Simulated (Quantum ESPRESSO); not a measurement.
WS2: band-structure run

- system: WS2 (R3m, 3 atoms in the cell)
- method: Kohn-Sham DFT of a periodic cell, r2SCAN, SG15 PBE 1.2, no spin polarisation (Quantum ESPRESSO 7.5)

The structure derives from an entry of the Crystallography Open Database.

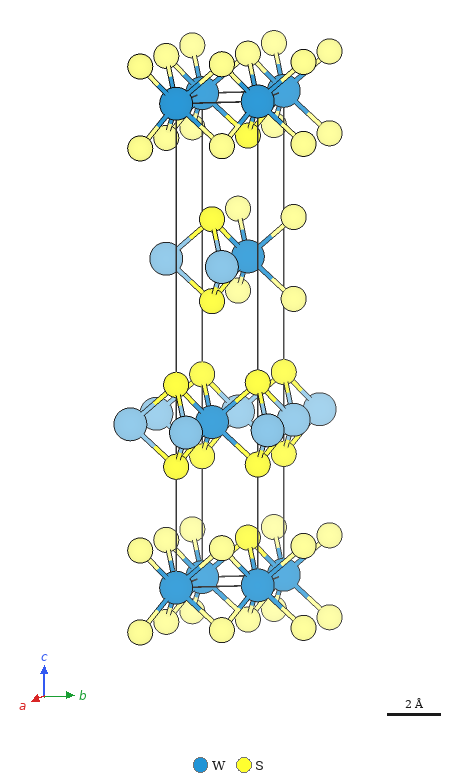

The structure (ball-and-stick view of the cell 3 times as large as that of the calculation, set on its symmetry axes, seen slightly off an axis; neighbours outside the cell are drawn fainter). An atom can appear more than once, as a periodic image. Near neighbours in the periodic cell (some may lie outside the picture): W has 6 S at 2.39 to 2.42 Å; S has 3 W at 2.39 to 2.42 Å.

**Input file**
```
&CONTROL
  calculation = 'scf'
  prefix = 'pwscf'
  outdir = './tmp'
  pseudo_dir = './pseudo'
  tprnfor = .true.
  tstress = .true.
  disk_io = 'low'
/
&SYSTEM
  ibrav = 0
  celldm(1) = 8
  nat = 3
  ntyp = 2
  ecutwfc = 75
  nbnd = 28
  input_dft = 'r2scan'
  occupations = 'smearing'
  smearing = 'fd'
  degauss = 0.00367493
  nosym = .true.
/
&ELECTRONS
  conv_thr = 1d-08
  electron_maxstep = 120
  mixing_beta = 0.5
/
ATOMIC_SPECIES
W    183.8400 W_ONCV_PBE-1.2.upf
S     32.0600 S_ONCV_PBE-1.2.upf
CELL_PARAMETERS alat
  0.3729846938480   0.2153428134085   1.4558765018392
 -0.3729846938480   0.2153428134085   1.4558765018392
  0.0000000000000  -0.4306856267933   1.4558765018392
ATOMIC_POSITIONS crystal
W      0.0000000000    0.0000000000    0.0000000000
S      0.5810000000    0.5810000000    0.5810000000
S      0.7503000000    0.7503000000    0.7503000000
K_POINTS automatic
6 6 6 0 0 0
```

**File bands.in**
```
&CONTROL
  calculation = 'bands'
  prefix = 'pwscf'
  outdir = './tmp'
  pseudo_dir = './pseudo'
  disk_io = 'low'
  verbosity = 'high'
/
&SYSTEM
  ibrav = 0
  celldm(1) = 8
  nat = 3
  ntyp = 2
  ecutwfc = 75
  nbnd = 28
  input_dft = 'r2scan'
  occupations = 'smearing'
  smearing = 'fd'
  degauss = 0.00367493
  nosym = .true.
/
&ELECTRONS
  conv_thr = 1d-08
  electron_maxstep = 120
  mixing_beta = 0.5
  diago_full_acc = .true.
  startingwfc = 'random'
/
ATOMIC_SPECIES
W    183.8400 W_ONCV_PBE-1.2.upf
S     32.0600 S_ONCV_PBE-1.2.upf
CELL_PARAMETERS alat
  0.3729846938480   0.2153428134085   1.4558765018392
 -0.3729846938480   0.2153428134085   1.4558765018392
  0.0000000000000  -0.4306856267933   1.4558765018392
ATOMIC_POSITIONS crystal
W      0.0000000000    0.0000000000    0.0000000000
S      0.5810000000    0.5810000000    0.5810000000
S      0.7503000000    0.7503000000    0.7503000000
K_POINTS crystal
60
 0.0000000000  0.0000000000  0.0000000000 1
 0.0555555556  0.0000000000  0.0000000000 1
 0.1111111111  0.0000000000  0.0000000000 1
 0.1666666667  0.0000000000  0.0000000000 1
 0.2222222222  0.0000000000  0.0000000000 1
 0.2777777778  0.0000000000  0.0000000000 1
 0.3333333333  0.0000000000  0.0000000000 1
 0.3888888889  0.0000000000  0.0000000000 1
 0.4444444444  0.0000000000  0.0000000000 1
 0.5000000000  0.0000000000  0.0000000000 1
 0.5000000000  0.0362504274 -0.0362504274 1
 0.5000000000  0.0725008547 -0.0725008547 1
 0.5000000000  0.1087512821 -0.1087512821 1
 0.5000000000  0.1450017095 -0.1450017095 1
 0.5000000000  0.1812521368 -0.1812521368 1
 0.8187478632  0.5000000000  0.1812521368 1
 0.7868730768  0.5000000000  0.2131269232 1
 0.7549982905  0.5000000000  0.2450017095 1
 0.7231235042  0.5000000000  0.2768764958 1
 0.6912487179  0.5000000000  0.3087512821 1
 0.6593739316  0.5000000000  0.3406260684 1
 0.6274991453  0.5000000000  0.3725008547 1
 0.5956243589  0.5000000000  0.4043756411 1
 0.5637495726  0.5000000000  0.4362504274 1
 0.5318747863  0.5000000000  0.4681252137 1
 0.5000000000  0.5000000000  0.5000000000 1
 0.3333333333  0.3333333333  0.3333333333 1
 0.1666666667  0.1666666667  0.1666666667 1
 0.0000000000  0.0000000000  0.0000000000 1
 0.0309660062  0.0000000000 -0.0309660062 1
 0.0619320124  0.0000000000 -0.0619320124 1
 0.0928980187  0.0000000000 -0.0928980187 1
 0.1238640249  0.0000000000 -0.1238640249 1
 0.1548300311  0.0000000000 -0.1548300311 1
 0.1857960373  0.0000000000 -0.1857960373 1
 0.2167620435  0.0000000000 -0.2167620435 1
 0.2477280498  0.0000000000 -0.2477280498 1
 0.2786940560  0.0000000000 -0.2786940560 1
 0.3096600622  0.0000000000 -0.3096600622 1
 0.3406260684  0.0000000000 -0.3406260684 1
 0.6593739316  0.3406260684  0.0000000000 1
 0.6274991453  0.3725008547  0.0000000000 1
 0.5956243589  0.4043756411  0.0000000000 1
 0.5637495726  0.4362504274  0.0000000000 1
 0.5318747863  0.4681252137  0.0000000000 1
 0.5000000000  0.5000000000  0.0000000000 1
 0.6593739316  0.6593739316  0.1812521368 1
 0.6434365384  0.6434365384  0.2131269232 1
 0.6274991453  0.6274991453  0.2450017095 1
 0.6115617521  0.6115617521  0.2768764958 1
 0.5956243589  0.5956243589  0.3087512821 1
 0.5796869658  0.5796869658  0.3406260684 1
 0.5637495726  0.5637495726  0.3725008547 1
 0.5478121795  0.5478121795  0.4043756411 1
 0.5318747863  0.5318747863  0.4362504274 1
 0.5159373932  0.5159373932  0.4681252137 1
 0.5000000000  0.5000000000  0.5000000000 1
 0.5000000000  0.0000000000  0.0000000000 1
 0.6593739316  0.1703130342  0.1703130342 1
 0.8187478632  0.3406260684  0.3406260684 1
```

Machine: 4 threads of AMD EPYC (Zen 3), 16 GiB of memory available, shared host.

Run as:
```bash
OMP_NUM_THREADS=1 mpirun -n 4 pw.x -nk 4 -in pw.in > pw.out
OMP_NUM_THREADS=1 mpirun -n 4 pw.x -nk 4 -in bands.in > bands.out
```

**Log**
```
This program is part of the open-source Quantum ESPRESSO suite
     for quantum simulation of materials; please cite
         "P. Giannozzi et al., J. Phys.:Condens. Matter 21 395502 (2009);
         "P. Giannozzi et al., J. Phys.:Condens. Matter 29 465901 (2017);
         "P. Giannozzi et al., J. Chem. Phys. 152 154105 (2020);
          URL
     in publications or presentations arising from this work. More details at

     IMPORTANT: XC functional enforced from input :
     Exchange-correlation= R2SCAN
                           (   0   0   0   0   0 497 498)
     Any further DFT definition will be discarded
     Please, verify this is what you really want

     K-points division:     npool     =       4
     Subspace diagonalization in iterative solution of the eigenvalue problem:
     a serial algorithm will be used

     G-vector sticks info
     --------------------
     sticks:   dense  smooth     PW     G-vecs:    dense   smooth      PW
     Sum        1681    1681    525                31589    31589    5489

     Using Slab Decomposition

     bravais-lattice index     =            0
     lattice parameter (alat)  =       8.0000  a.u.
     unit-cell volume          =     359.2255 (a.u.)^3
     number of atoms/cell      =            3
     number of atomic types    =            2
     number of electrons       =        40.00
     number of Kohn-Sham states=           28
     kinetic-energy cutoff     =      75.0000  Ry
     charge density cutoff     =     300.0000  Ry
     scf convergence threshold =      1.0E-08
     mixing beta               =       0.5000
     number of iterations used =            8  plain     mixing
     Exchange-correlation= R2SCAN
                           (   0   0   0   0   0 497 498)

     celldm(1)=   8.000000  celldm(2)=   0.000000  celldm(3)=   0.000000
     celldm(4)=   0.000000  celldm(5)=   0.000000  celldm(6)=   0.000000

     crystal axes: (cart. coord. in units of alat)
               a(1) = (   0.372985   0.215343   1.455877 )
               a(2) = (  -0.372985   0.215343   1.455877 )
               a(3) = (   0.000000  -0.430686   1.455877 )

     reciprocal axes: (cart. coord. in units 2 pi/alat)
               b(1) = (  1.340538  0.773960  0.228957 )
               b(2) = ( -1.340538  0.773960  0.228957 )
               b(3) = (  0.000000 -1.547919  0.228957 )

     PseudoPot. # 1 for W  read from file:
     W_ONCV_PBE-1.2.upf
     Pseudo is Norm-conserving, Zval = 28.0
     Generated using ONCVPSP code by D. R. Hamann
     Using radial grid of  602 points,  8 beta functions with:
                l(1) =   0
                l(2) =   0
                l(3) =   1
                l(4) =   1
                l(5) =   2
                l(6) =   2
                l(7) =   3
                l(8) =   3

     PseudoPot. # 2 for S  read from file:
     S_ONCV_PBE-1.2.upf
     Pseudo is Norm-conserving, Zval =  6.0
     Generated using ONCVPSP code by D. R. Hamann
     Using radial grid of  602 points,  4 beta functions with:
                l(1) =   0
                l(2) =   0
                l(3) =   1
                l(4) =   1

     atomic species   valence    mass     pseudopotential
     W                28.00   183.84000     W ( 1.00)
     S                 6.00    32.06000     S ( 1.00)

     No symmetry found

   Cartesian axes

     site n.     atom                  positions (alat units)
         1        W      tau(   1) = (   0.0000000   0.0000000   0.0000000  )
         2        S      tau(   2) = (  -0.0000000   0.0000000   2.5375927  )
         3        S      tau(   3) = (   0.0000000   0.0000000   3.2770324  )

     number of k points=   112  Fermi-Dirac smearing, width (Ry)=  0.0037

     Number of k-points >= 100: set verbosity='high' to print them.

     Dense  grid:    31589 G-vectors     FFT dimensions: (  72,  72,  72)

     WARNING: libxc functional with ID  497 depends
      on external parameters: check the user_guide of
      QE if you need to modify them or to check their
      default values.

     WARNING: libxc functional with ID  498 depends
      on external parameters: check the user_guide of
      QE if you need to modify them or to check their
      default values.

     Initial potential from superposition of free atoms

     starting charge      39.9123, renormalised to      40.0000
     Starting wfcs are random

     Self-consistent Calculation

     iteration #  1     ecut=    75.00 Ry     beta= 0.50
     Davidson diagonalization with overlap
     ethr =  1.00E-02,  avg # of iterations = 10.6

     total energy              =    -583.66078419 Ry
     estimated scf accuracy    <      49.19795505 Ry

     iteration #  2     ecut=    75.00 Ry     beta= 0.50
     Davidson diagonalization with overlap
     ethr =  1.00E-02,  avg # of iterations =  1.0

     total energy              =    -583.90083193 Ry
     estimated scf accuracy    <      14.76472112 Ry

     iteration #  3     ecut=    75.00 Ry     beta= 0.50
     Davidson diagonalization with overlap
     ethr =  1.00E-02,  avg # of iterations =  1.0

     total energy              =    -583.83629141 Ry
     estimated scf accuracy    <       0.49870746 Ry

     iteration #  4     ecut=    75.00 Ry     beta= 0.50
     Davidson diagonalization with overlap
     ethr =  1.25E-03,  avg # of iterations =  2.0

     total energy              =    -583.89576909 Ry
     estimated scf accuracy    <       0.30610077 Ry

     iteration #  5     ecut=    75.00 Ry     beta= 0.50
     Davidson diagonalization with overlap
     ethr =  7.65E-04,  avg # of iterations =  1.0

     total energy              =    -583.92222727 Ry
     estimated scf accuracy    <       0.00364917 Ry

     iteration #  6     ecut=    75.00 Ry     beta= 0.50
     Davidson diagonalization with overlap
     ethr =  9.12E-06,  avg # of iterations =  6.6

     total energy              =    -583.92249861 Ry
     estimated scf accuracy    <       0.00062472 Ry

     iteration #  7     ecut=    75.00 Ry     beta= 0.50
     Davidson diagonalization with overlap
     ethr =  1.56E-06,  avg # of iterations =  2.3

     total energy              =    -583.92253447 Ry
     estimated scf accuracy    <       0.00009048 Ry

     iteration #  8     ecut=    75.00 Ry     beta= 0.50
     Davidson diagonalization with overlap
     ethr =  2.26E-07,  avg # of iterations =  1.7

     total energy              =    -583.92254382 Ry
     estimated scf accuracy    <       0.00000849 Ry

     iteration #  9     ecut=    75.00 Ry     beta= 0.50
     Davidson diagonalization with overlap
     ethr =  2.12E-08,  avg # of iterations =  2.0

     total energy              =    -583.92254435 Ry
     estimated scf accuracy    <       0.00000157 Ry

     iteration # 10     ecut=    75.00 Ry     beta= 0.50
     Davidson diagonalization with overlap
     ethr =  3.94E-09,  avg # of iterations =  1.6

     total energy              =    -583.92254439 Ry
     estimated scf accuracy    <       0.00000024 Ry

     iteration # 11     ecut=    75.00 Ry     beta= 0.50
     Davidson diagonalization with overlap
     ethr =  5.98E-10,  avg # of iterations =  2.0

     total energy              =    -583.92254442 Ry
     estimated scf accuracy    <       0.00000002 Ry

     iteration # 12     ecut=    75.00 Ry     beta= 0.50
     Davidson diagonalization with overlap
     ethr =  5.79E-11,  avg # of iterations =  2.1

     End of self-consistent calculation

     Number of k-points >= 100: set verbosity='high' to print the bands.

     the Fermi energy is    15.7714 ev

!    total energy              =    -583.92254442 Ry
     estimated scf accuracy    <          6.6E-10 Ry
     smearing contrib. (-TS)   =      -0.00000003 Ry
     internal energy E=F+TS    =    -583.92254439 Ry

     The total energy is F=E-TS. E is the sum of the following terms:
     one-electron contribution =    -464.93678304 Ry
     hartree contribution      =     256.77491222 Ry
     xc contribution           =     -50.72630644 Ry
     ewald contribution        =    -325.03436713 Ry

     convergence has been achieved in  12 iterations

     Forces acting on atoms (cartesian axes, Ry/au):

     atom    1 type  1   force =     0.00000006   -0.00000002   -0.02337299
     atom    2 type  2   force =     0.00000000   -0.00000003    0.02611545
     atom    3 type  2   force =    -0.00000006    0.00000005   -0.00274246

     Total force =     0.035154     Total SCF correction =     0.000027

     Computing stress (Cartesian axis) and pressure

          total   stress  (Ry/bohr**3)                   (kbar)     P=       -7.80
  -0.00003484  -0.00000000   0.00000000           -5.12       -0.00        0.00
  -0.00000000  -0.00003484  -0.00000000           -0.00       -5.12       -0.00
   0.00000000  -0.00000000  -0.00008935            0.00       -0.00      -13.14

=------------------------------------------------------------------------------=
   JOB DONE.
=------------------------------------------------------------------------------=
```

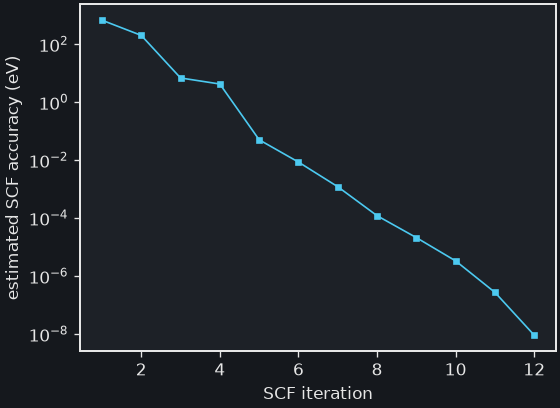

Convergence of the self-consistent field: estimated SCF accuracy against the iteration. The field takes 12 iterations in all.

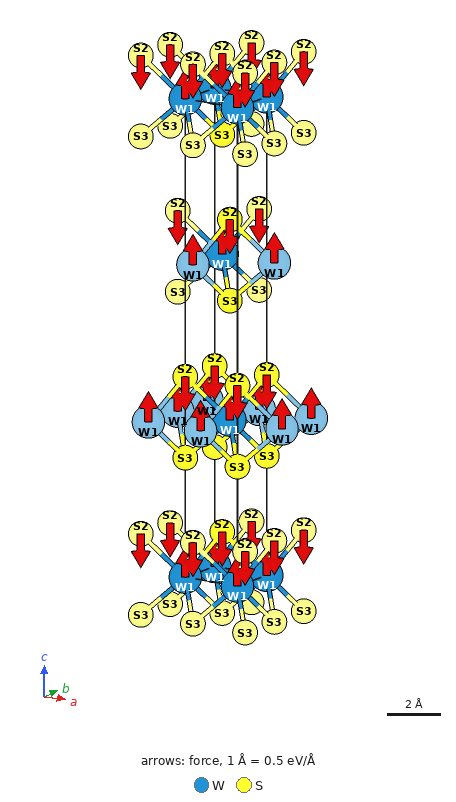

Forces on the atoms as red arrows (ball-and-stick view of the cell 3 times as large as that of the calculation, set on its symmetry axes, seen slightly off an axis; neighbours outside the cell are drawn fainter; atoms are numbered from 1 in the order of the input). The largest act on S2 (0.67 eV/Å); W1 (0.60 eV/Å). The geometry is not a stationary point of this energy.

**Summary**

- outcome: converged
- space group (tolerance 0.01 Å): R3m (160)
- electrons treated: 40
- free energy: −7944.6709 eV
- Fermi energy: 15.771 eV
- gap on the k-point mesh: 1.12 eV
- gap on the band path: 1.11 eV
- pressure: −0.78 GPa
- largest force (length of the vector): 0.671 eV/Å
- wall time: 20 min (CPU time 78 min)
- peak memory: 0.84 GiB

**Remarks**

Further notes kept with the run: potentials made for another functional. Points of doubt noted for this run: potentials made for another functional. Spin–orbit coupling is left out, which matters for W.
